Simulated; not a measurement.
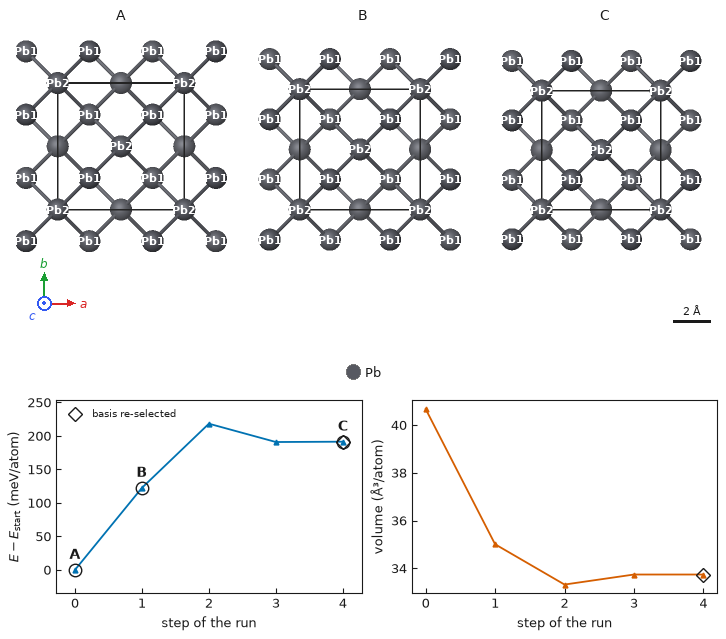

Frames of a relaxation of solid Pb (set up in Fd-3m), marked on the history of the run. A ball-and-stick model of the conventional cell (4 times the calculation's cell), seen along the c axis. Lengths and directions refer to the drawn axes.

The run lets cell and atoms move.

All numbers below come from an electronic-structure code, Kohn-Sham DFT of a periodic cell, PBEsol, built-in PAW.

The input:
```yaml
crystal:
  lattice:
    - [0.0, 3.4390000555, 3.4390000555]
    - [3.4390000555, 0.0, 3.4390000555]
    - [3.4390000555, 3.4390000555, 0.0]
  atoms:
    - { symbol: Pb, position: [0.25, 0.25, 0.25] }
    - { symbol: Pb, position: [0.0, 0.0, 0.0] }
hamiltonian:
  xc: pbesol
  pseudopotentials: { kind: paw }
kpoints:
  mp_grid: { grid: [7, 7, 7] }
scf:
  occupations: { method: fermi_dirac, width: 0.05 }
output:
  forces: true
  stress: true
  eigenvalues: true
relax:
  f_tol: 0.01
  max_steps: 40
  cell: { stress_tol: 0.05, p_target: 10.0 }
```

Command:
```bash
dft run input.yaml --threads 2 --pin off --max-ram 5632MiB --backend cpu --events-out ev --progress --plain --runs-dir out
```

### Describe the path.

No atom moves by more than 0.005 Å relative to the cell. The drawn cell changes as follows: a = b = c 6.878 → 6.463 Å (−6.0 %); the volume changes by −17.0 %. Among the contacts that change: Pb1–Pb2 2.978 → 2.798 Å. The space group stays Fd-3m (No. 227). The energy rises by 191 meV per atom in 3 accepted moves (4 points after the start). With the target pressure of 10 GPa, the enthalpy E + pV changes by −241 meV per atom. All forces vanish by symmetry, so only the cell relaxes. The pressure goes from 0.45 to 9.96 GPa. At 1 point the geometry stayed and the basis and grid were re-selected for the new cell (energy shift of 0.5 meV per atom at most each time). Cost: 4.8 s on 2 threads of Intel(R) Xeon(R) Platinum 8259CL CPU @ 2.50GHz (Skylake/Cascade Lake) (shared host), peak memory 0.42 GiB. Energy changes below include the shifts from bases selected anew. From step 0 to 1: volume −13.9 %, energy +122 meV per atom. From step 1 to 4: volume −3.6 %, energy +69.0 meV per atom.

```tsv
step	E − E(0), meV/atom	pressure, GPa	volume, Å³/atom	note
0	0.00	0.45	40.672	
1	122.48	7.45	35.009	
2	218.31	10.93	33.321	
3	190.96	9.98	33.741	
4	191.45	9.96	33.741	same geometry, new basis
```
